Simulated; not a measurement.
Geometry relaxation of ZnSe (part 3 of 3)

ZnSe (slab, 16 atoms in the cell); DFT PBE, scalar-relativistic, plane waves, PAW, no spin polarisation; cutoff 420 eV, 2×2×1 k-mesh, Gaussian smearing of 0.05 eV. The structure derives from an entry of the Crystallography Open Database. The input holds or restrains some coordinates. It belongs to a series of runs on one base structure; here: clean slab, lower planes held.

Geometry of the input (Å; fractional positions):
```
8.1060  0.0000  0.0000
-4.0530  7.0200  0.0000
0.0000  0.0000  20.1366
Se 0.5000  0.0000  0.3973
Se 0.5000  0.5000  0.3973
Se 0.0000  0.0000  0.3973
Se -0.0000  0.5000  0.3973
Zn 0.1667  0.8333  0.4384
Zn 0.1667  0.3333  0.4384
Zn 0.6667  0.8333  0.4384
Zn 0.6667  0.3333  0.4384
Se 0.6667  0.8333  0.5616
Se 0.6667  0.3333  0.5616
Se 0.1667  0.8333  0.5616
Se 0.1667  0.3333  0.5616
Zn 0.3333  0.6667  0.6027
Zn 0.3333  0.1667  0.6027
Zn 0.8333  0.6667  0.6027
Zn 0.8333  0.1667  0.6027
```

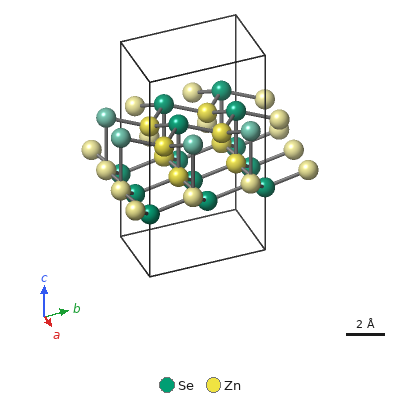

**Figure 1.** The geometry at step 11 of the log (ball-and-stick view of the cell of the calculation, with the vacuum cut short, seen slightly off an axis; neighbours outside the cell are drawn fainter).

Trajectory as extended XYZ, continued
```
16
Lattice="8.1060 0.0000 0.0000 -4.0530 7.0200 0.0000 0.0000 0.0000 20.1366" Properties=species:S:1:pos:R:3:forces:R:3 step=7 energy=-70311.86691
Se    4.0530    0.0000    8.0000    0.0000   0.0000   0.6383
Se    2.0265    3.5100    8.0000    0.0000   0.0000   0.6383
Se    0.0000    0.0000    8.0000    0.0000   0.0000   0.6383
Se   -2.0265    3.5100    8.0000    0.0000   0.0000   0.6383
Zn   -2.0265    5.8500    8.8273    0.0000   0.0000  -0.6473
Zn    0.0000    2.3400    8.8273    0.0000   0.0000  -0.6473
Zn    2.0265    5.8500    8.8273    0.0000   0.0000  -0.6473
Zn    4.0530    2.3400    8.8273    0.0000   0.0000  -0.6473
Se    2.0265    5.8500   11.6312    0.0000   0.0000   0.0231
Se    4.0530    2.3400   11.6312    0.0000   0.0000   0.0231
Se   -2.0265    5.8500   11.6312    0.0000   0.0000   0.0231
Se    0.0000    2.3400   11.6312    0.0000   0.0000   0.0231
Zn    0.0000    4.6800   11.7915    0.0000   0.0000  -0.0141
Zn    2.0265    1.1700   11.7915    0.0000   0.0000  -0.0141
Zn    4.0530    4.6800   11.7915    0.0000   0.0000  -0.0141
Zn    6.0795    1.1700   11.7915    0.0000   0.0000  -0.0141
16
Lattice="8.1060 0.0000 0.0000 -4.0530 7.0200 0.0000 0.0000 0.0000 20.1366" Properties=species:S:1:pos:R:3:forces:R:3 step=8 energy=-70311.91113
Se    4.0530    0.0000    8.0000    0.0000   0.0000   0.6479
Se    2.0265    3.5100    8.0000    0.0000   0.0000   0.6479
Se    0.0000    0.0000    8.0000    0.0000   0.0000   0.6479
Se   -2.0265    3.5100    8.0000    0.0000   0.0000   0.6479
Zn   -2.0265    5.8500    8.8273    0.0000   0.0000  -0.6333
Zn    0.0000    2.3400    8.8273    0.0000   0.0000  -0.6333
Zn    2.0265    5.8500    8.8273    0.0000   0.0000  -0.6333
Zn    4.0530    2.3400    8.8273    0.0000   0.0000  -0.6333
Se    2.0265    5.8500   11.6622    0.0000   0.0000   0.0928
Se    4.0530    2.3400   11.6622    0.0000   0.0000   0.0928
Se   -2.0265    5.8500   11.6622    0.0000   0.0000   0.0928
Se    0.0000    2.3400   11.6622    0.0000   0.0000   0.0928
Zn    0.0000    4.6800   11.5965    0.0000   0.0000  -0.1074
Zn    2.0265    1.1700   11.5965    0.0000   0.0000  -0.1074
Zn    4.0530    4.6800   11.5965    0.0000   0.0000  -0.1074
Zn    6.0795    1.1700   11.5965    0.0000   0.0000  -0.1074
16
Lattice="8.1060 0.0000 0.0000 -4.0530 7.0200 0.0000 0.0000 0.0000 20.1366" Properties=species:S:1:pos:R:3:forces:R:3 step=9 energy=-70312.06495
Se    4.0530    0.0000    8.0000    0.0000   0.0000   0.7007
Se    2.0265    3.5100    8.0000    0.0000   0.0000   0.7007
Se    0.0000    0.0000    8.0000    0.0000   0.0000   0.7007
Se   -2.0265    3.5100    8.0000    0.0000   0.0000   0.7007
Zn   -2.0265    5.8500    8.8273    0.0000   0.0000  -0.6631
Zn    0.0000    2.3400    8.8273    0.0000   0.0000  -0.6631
Zn    2.0265    5.8500    8.8273    0.0000   0.0000  -0.6631
Zn    4.0530    2.3400    8.8273    0.0000   0.0000  -0.6631
Se    2.0265    5.8500   11.6817    0.0000   0.0000   0.2175
Se    4.0530    2.3400   11.6817    0.0000   0.0000   0.2175
Se   -2.0265    5.8500   11.6817    0.0000   0.0000   0.2175
Se    0.0000    2.3400   11.6817    0.0000   0.0000   0.2175
Zn    0.0000    4.6800   11.4021    0.0000   0.0000  -0.2551
Zn    2.0265    1.1700   11.4021    0.0000   0.0000  -0.2551
Zn    4.0530    4.6800   11.4021    0.0000   0.0000  -0.2551
Zn    6.0795    1.1700   11.4021    0.0000   0.0000  -0.2551
16
Lattice="8.1060 0.0000 0.0000 -4.0530 7.0200 0.0000 0.0000 0.0000 20.1366" Properties=species:S:1:pos:R:3:forces:R:3 step=10 energy=-70312.30155
Se    4.0530    0.0000    8.0000    0.0000   0.0000   0.6895
Se    2.0265    3.5100    8.0000    0.0000   0.0000   0.6895
Se    0.0000    0.0000    8.0000    0.0000   0.0000   0.6895
Se   -2.0265    3.5100    8.0000    0.0000   0.0000   0.6895
Zn   -2.0265    5.8500    8.8273    0.0000   0.0000  -0.5061
Zn    0.0000    2.3400    8.8273    0.0000   0.0000  -0.5061
Zn    2.0265    5.8500    8.8273    0.0000   0.0000  -0.5061
Zn    4.0530    2.3400    8.8273    0.0000   0.0000  -0.5061
Se    2.0265    5.8500   11.7680    0.0000   0.0000  -0.0657
Se    4.0530    2.3400   11.7680    0.0000   0.0000  -0.0657
Se   -2.0265    5.8500   11.7680    0.0000   0.0000  -0.0657
Se    0.0000    2.3400   11.7680    0.0000   0.0000  -0.0657
Zn    0.0000    4.6800   11.2039    0.0000   0.0000  -0.1170
Zn    2.0265    1.1700   11.2039    0.0000   0.0000  -0.1170
Zn    4.0530    4.6800   11.2039    0.0000   0.0000  -0.1170
Zn    6.0795    1.1700   11.2039    0.0000   0.0000  -0.1170
16
Lattice="8.1060 0.0000 0.0000 -4.0530 7.0200 0.0000 0.0000 0.0000 20.1366" Properties=species:S:1:pos:R:3:forces:R:3 step=11 energy=-70312.35175
Se    4.0530    0.0000    8.0000    0.0000   0.0000   0.6247
Se    2.0265    3.5100    8.0000    0.0000   0.0000   0.6247
Se    0.0000    0.0000    8.0000    0.0000   0.0000   0.6247
Se   -2.0265    3.5100    8.0000    0.0000   0.0000   0.6247
Zn   -2.0265    5.8500    8.8273    0.0000   0.0000  -0.4718
Zn    0.0000    2.3400    8.8273    0.0000   0.0000  -0.4718
Zn    2.0265    5.8500    8.8273    0.0000   0.0000  -0.4718
Zn    4.0530    2.3400    8.8273    0.0000   0.0000  -0.4718
Se    2.0265    5.8500   11.7165    0.0000   0.0000  -0.0724
Se    4.0530    2.3400   11.7165    0.0000   0.0000  -0.0724
Se   -2.0265    5.8500   11.7165    0.0000   0.0000  -0.0724
Se    0.0000    2.3400   11.7165    0.0000   0.0000  -0.0724
Zn    0.0000    4.6800   11.1140    0.0000   0.0000  -0.0805
Zn    2.0265    1.1700   11.1140    0.0000   0.0000  -0.0805
Zn    4.0530    4.6800   11.1140    0.0000   0.0000  -0.0805
Zn    6.0795    1.1700   11.1140    0.0000   0.0000  -0.0805
16
Lattice="8.1060 0.0000 0.0000 -4.0530 7.0200 0.0000 0.0000 0.0000 20.1366" Properties=species:S:1:pos:R:3:forces:R:3 step=12 energy=-70312.40551
Se    4.0530    0.0000    8.0000    0.0000   0.0000   0.4389
Se    2.0265    3.5100    8.0000    0.0000   0.0000   0.4389
Se    0.0000    0.0000    8.0000    0.0000   0.0000   0.4389
Se   -2.0265    3.5100    8.0000    0.0000   0.0000   0.4389
Zn   -2.0265    5.8500    8.8273    0.0000   0.0000  -0.4728
Zn    0.0000    2.3400    8.8273    0.0000   0.0000  -0.4728
Zn    2.0265    5.8500    8.8273    0.0000   0.0000  -0.4728
Zn    4.0530    2.3400    8.8273    0.0000   0.0000  -0.4728
Se    2.0265    5.8500   11.5735    0.0000   0.0000   0.0717
Se    4.0530    2.3400   11.5735    0.0000   0.0000   0.0717
Se   -2.0265    5.8500   11.5735    0.0000   0.0000   0.0717
Se    0.0000    2.3400   11.5735    0.0000   0.0000   0.0717
Zn    0.0000    4.6800   10.9184    0.0000   0.0000  -0.0375
Zn    2.0265    1.1700   10.9184    0.0000   0.0000  -0.0375
Zn    4.0530    4.6800   10.9184    0.0000   0.0000  -0.0375
Zn    6.0795    1.1700   10.9184    0.0000   0.0000  -0.0375
16
Lattice="8.1060 0.0000 0.0000 -4.0530 7.0200 0.0000 0.0000 0.0000 20.1366" Properties=species:S:1:pos:R:3:forces:R:3 step=13 energy=-70312.40694
Se    4.0530    0.0000    8.0000    0.0000   0.0000   0.4381
Se    2.0265    3.5100    8.0000    0.0000   0.0000   0.4381
Se    0.0000    0.0000    8.0000    0.0000   0.0000   0.4381
Se   -2.0265    3.5100    8.0000    0.0000   0.0000   0.4381
Zn   -2.0265    5.8500    8.8273    0.0000   0.0000  -0.4251
Zn    0.0000    2.3400    8.8273    0.0000   0.0000  -0.4251
Zn    2.0265    5.8500    8.8273    0.0000   0.0000  -0.4251
Zn    4.0530    2.3400    8.8273    0.0000   0.0000  -0.4251
Se    2.0265    5.8500   11.5935    0.0000   0.0000  -0.0426
Se    4.0530    2.3400   11.5935    0.0000   0.0000  -0.0426
Se   -2.0265    5.8500   11.5935    0.0000   0.0000  -0.0426
Se    0.0000    2.3400   11.5935    0.0000   0.0000  -0.0426
Zn    0.0000    4.6800   10.9063    0.0000   0.0000   0.0296
Zn    2.0265    1.1700   10.9063    0.0000   0.0000   0.0296
Zn    4.0530    4.6800   10.9063    0.0000   0.0000   0.0296
Zn    6.0795    1.1700   10.9063    0.0000   0.0000   0.0296
16
Lattice="8.1060 0.0000 0.0000 -4.0530 7.0200 0.0000 0.0000 0.0000 20.1366" Properties=species:S:1:pos:R:3:forces:R:3 step=14 energy=-70312.40789
Se    4.0530    0.0000    8.0000    0.0000   0.0000   0.4421
Se    2.0265    3.5100    8.0000    0.0000   0.0000   0.4421
Se    0.0000    0.0000    8.0000    0.0000   0.0000   0.4421
Se   -2.0265    3.5100    8.0000    0.0000   0.0000   0.4421
Zn   -2.0265    5.8500    8.8273    0.0000   0.0000  -0.4436
Zn    0.0000    2.3400    8.8273    0.0000   0.0000  -0.4436
Zn    2.0265    5.8500    8.8273    0.0000   0.0000  -0.4436
Zn    4.0530    2.3400    8.8273    0.0000   0.0000  -0.4436
Se    2.0265    5.8500   11.5879    0.0000   0.0000   0.0009
Se    4.0530    2.3400   11.5879    0.0000   0.0000   0.0009
Se   -2.0265    5.8500   11.5879    0.0000   0.0000   0.0009
Se    0.0000    2.3400   11.5879    0.0000   0.0000   0.0009
Zn    0.0000    4.6800   10.9145    0.0000   0.0000   0.0006
Zn    2.0265    1.1700   10.9145    0.0000   0.0000   0.0006
Zn    4.0530    4.6800   10.9145    0.0000   0.0000   0.0006
Zn    6.0795    1.1700   10.9145    0.0000   0.0000   0.0006
```

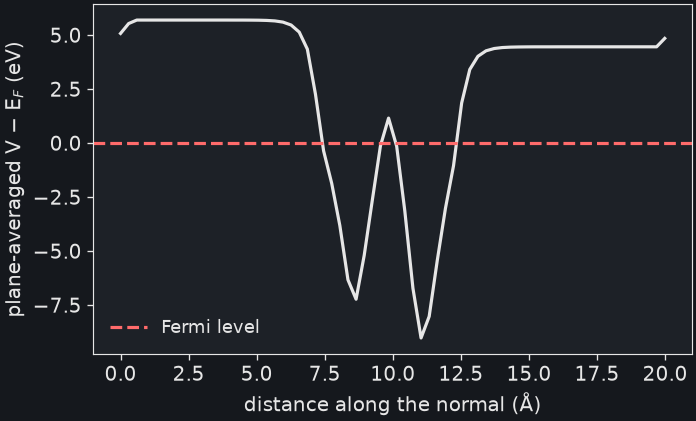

**Figure 2.** Plane average of the electrostatic potential energy of an electron across the cell, from the Fermi level. The vacuum level lies 4.46 eV above the Fermi level on the upper side and 5.70 eV on the lower.

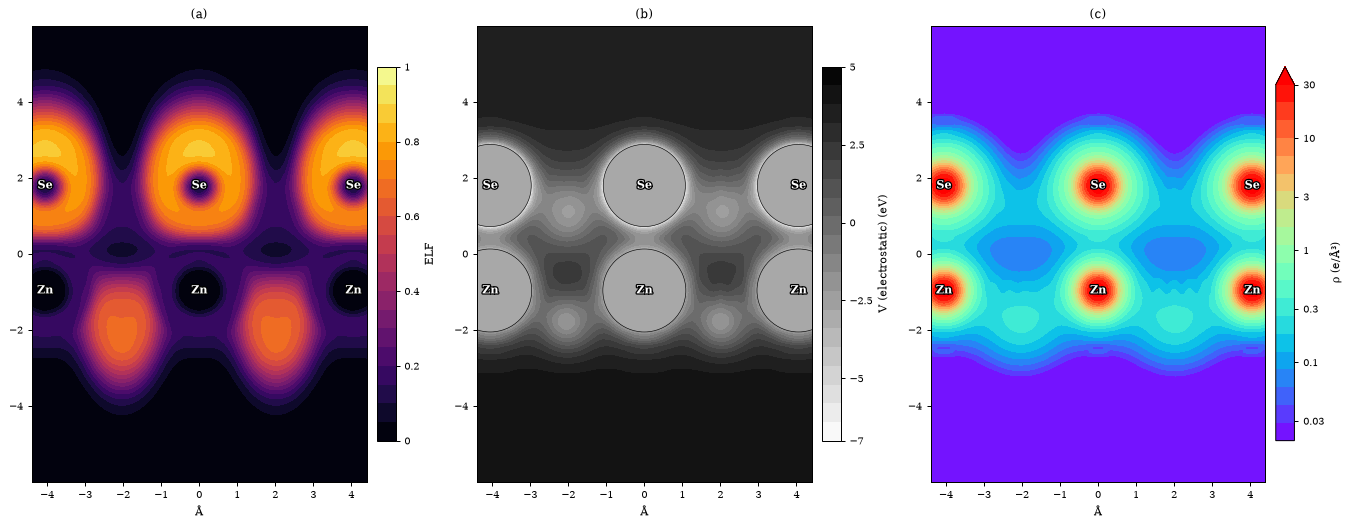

**Figure 3.** (a) ELF; (b) electrostatic potential (local pseudopotential plus Hartree) felt by an electron; (c) valence pseudo-density on the (010) plane of the calculation cell, a cut from vacuum to vacuum. Grey discs, where drawn, cover atomic cores. Zn–Se (2.76 Å): ρ at the midpoint is about 0.29 e/Å³, with its minimum of 0.21 e/Å³ about 1.2 Å from Zn; the ELF peaks at about 0.75 in the valence shell of Se, 0.9 Å from its nucleus, and drops to about 0.15 between the two atoms. The density dies away to nearly zero in the vacuum. In a PAW calculation such maps are meaningful between the atoms, not at the nuclei.

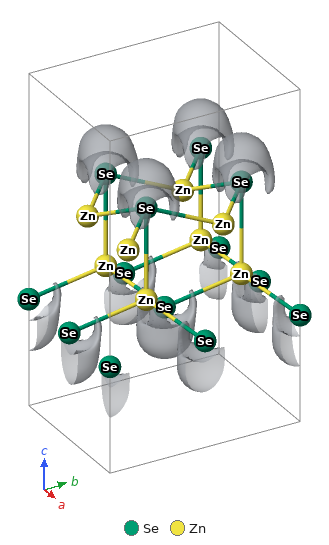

**Figure 4.** Isosurface of the ELF at 0.8 (grey), seen slightly off an axis. Only the valence region is drawn (cores and ρ < 0.01 e/Å³ removed). Sticks mark near contacts. Values along some short contacts: Zn–Se (2.43 Å): the ELF is about 0.60 at the midpoint. Zn–Se (2.48 Å): the ELF is about 0.60 at the midpoint.

Key numbers

| quantity | value |
| --- | --- |
| outcome | converged under the restraints of the input |
| electrons treated | 224 |
| free energy | −70312.4079 eV |
| vacuum level above the Fermi level, top face | 4.46 eV |
| vacuum level above the Fermi level, bottom face | 5.70 eV |
| Fermi energy | −1.074 eV |
| gap on the k-point mesh | 0.96 eV |
| final volume | 1145.87 Å³ |
| vacuum level above the Fermi level (upper face) | 4.46 eV |
| largest force (length of the vector) at the end, held atoms and coordinates included | 0.444 eV/Å |
| hardware | 4 threads of Intel Xeon @ 2.50GHz (Skylake/Cascade Lake), 189 GiB of memory available, shared host |
| wall time | 2.7 min (CPU time 9.8 min) |
| peak memory | 1.9 GiB |
